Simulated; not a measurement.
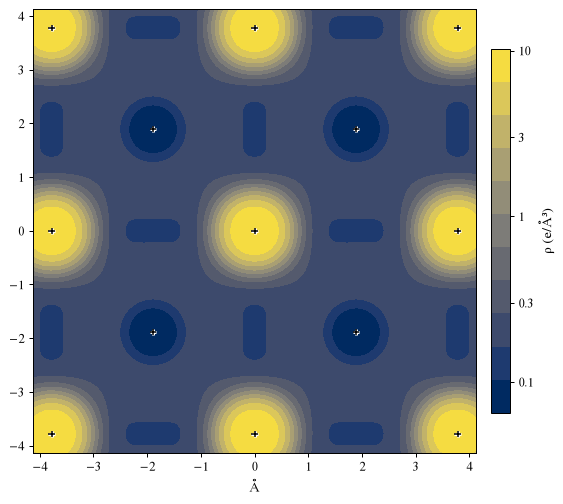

The valence electron density on a plane through atoms (crosses mark nuclei in the plane).

Method: Kohn-Sham DFT of a periodic cell, LDA, built-in PAW.

Candidates:
A. CoO, a = 2.74 Å, b = 2.74 Å, c = 2.66 Å, α = 90.00°, β = 90.00°, γ = 120.00°. Space group P-6m2; a generated structure, not necessarily the stable one; spin-polarised.
B. TiAl3, a = 3.78 Å, b = 3.78 Å, c = 8.48 Å, α = 90.00°, β = 90.00°, γ = 90.00°. Space group I4/mmm; a cell that goes back to a database of computed crystals (as listed there, or changed since), not necessarily the ambient phase.

Which system is this?

Answer. Candidate B: TiAl3 on the (001) plane of the conventional cell, which holds Ti and Al. Ti–Al (2.67 Å): ρ at the midpoint is about 0.24 e/Å³.

Of two timed runs behind this (LDA cell relaxation; inputs of 2 to 4 atoms), the shorter took 15 s of wall time and the longer 21 s, on 1 to 2 threads of Arm Neoverse V2 or Intel Xeon at 2.3 GHz. The hosts were shared, and the program was a development build.
